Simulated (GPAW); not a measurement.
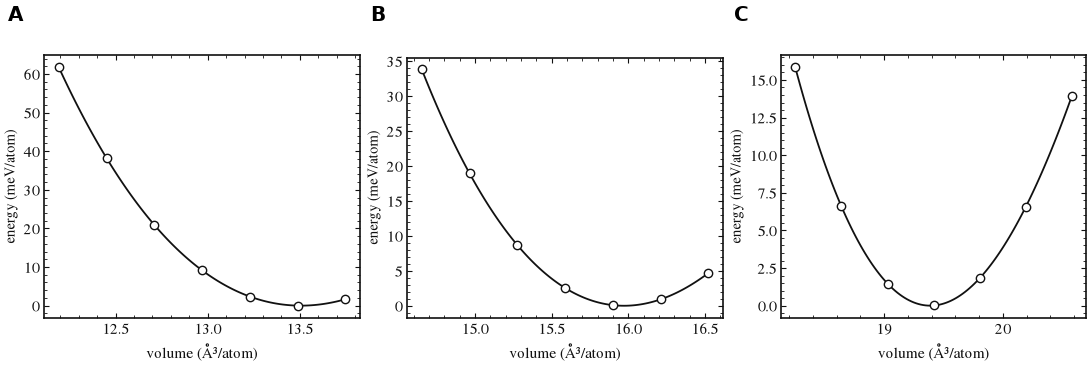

Each panel shows the energy against volume for one of these solids: CdO, Fm-3m (No. 225); Ga₂Cu, P4/mmm (No. 123); Ge, Fmmm (No. 69).

Computed with GPAW 26.7.0: PAW DFT in plane waves, on a grid or in atomic orbitals, no spin polarisation; energies at scaled volumes of the given cell, shape and fractions fixed, counted from the fit's minimum, third-order Birch-Murnaghan fit. Level: PBE.

Question: Which panel belongs to which solid?

Answer: A is CdO (energy from 0.00 meV/atom to 61.73 meV/atom, V0 13.51 Å³/atom, B0 127 GPa); B is Ga₂Cu (energy from 0.08 meV/atom to 33.81 meV/atom, V0 15.97 Å³/atom, B0 84.2 GPa); C is Ge (energy from 0.02 meV/atom to 15.84 meV/atom, V0 19.39 Å³/atom, B0 68 GPa).

For Ga₂Cu, limits of the calculation: the atomic fractions, and in a volume scan the shape, are frozen while scaling, which makes layered, chain and framework solids too stiff.

For Ge, limits of the calculation: the atomic fractions, and in a volume scan the shape, are frozen while scaling, which makes layered, chain and framework solids too stiff.

Timing: 3 timed runs behind this (PBE equation of state; inputs of 2 to 4 atoms) took 1.7 to 11 min of wall time each, on one thread of AMD EPYC 9R14 (Zen 4) or Arm Neoverse V1. The hosts were shared with other jobs, which can slow a run.
